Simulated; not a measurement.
YCu₆ClO₈, 64 atoms, a = 9.29 Å, b = 9.29 Å, c = 9.29 Å, α = 90.00°, β = 90.00°, γ = 90.00°.

Space group Fm-3m; a cell that goes back to a database of computed crystals (as listed there, or changed since), not necessarily the ambient phase; computed without spin polarisation.

All numbers below come from DFT, PBE, plane-wave PAW, default files, scalar-relativistic.

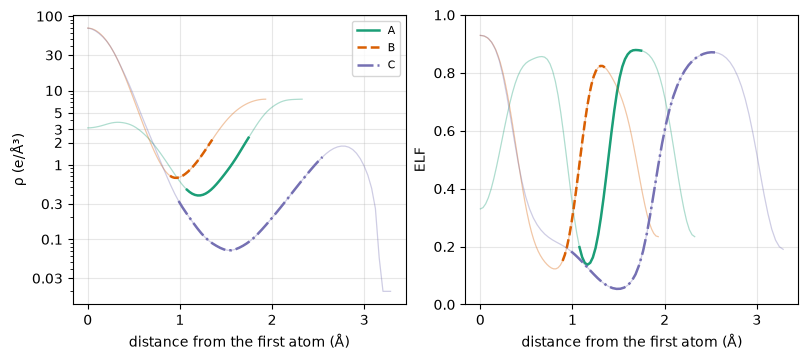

YCu₆ClO₈. Valence pseudo-density and electron localisation function along straight lines between neighbouring atoms. Thin, pale parts lie inside the atomic spheres.

The density is the valence pseudo-density of a PAW calculation; it isn't the true density close to the nuclei.

> Which curve belongs to which contact (Cu–Cl, Cu–O and Y–O)? The first atom named is at distance zero.

Curve A: Y–O (2.33 Å): ρ is about 0.4 e/Å³ halfway; the ELF peaks at about 0.90 in the valence shell of O, 0.6 Å from its nucleus, and drops to about 0.15 between the two atoms (no shared electron pair shows on this line). Curve B: Cu–O (1.93 Å): ρ is about 0.67 e/Å³ halfway; the ELF peaks at about 0.80 in the valence shell of O, 0.6 Å from its nucleus, and is about 0.25 at the midpoint: no localised pair shows between them. Curve C: Cu–Cl (3.29 Å): the density is about 0.08 e/Å³ at the midpoint; the ELF is about 0.10 at the midpoint; no localised pair shows between them.

The run behind this (16 atoms in its input) took 38 s on one thread of Arm Neoverse V1. The command was `dft run input.yaml --threads 1 --pin off --max-ram 2560MiB --backend cpu --events-out ev --progress --plain --runs-dir out`. The host was shared, and the program was a development build.
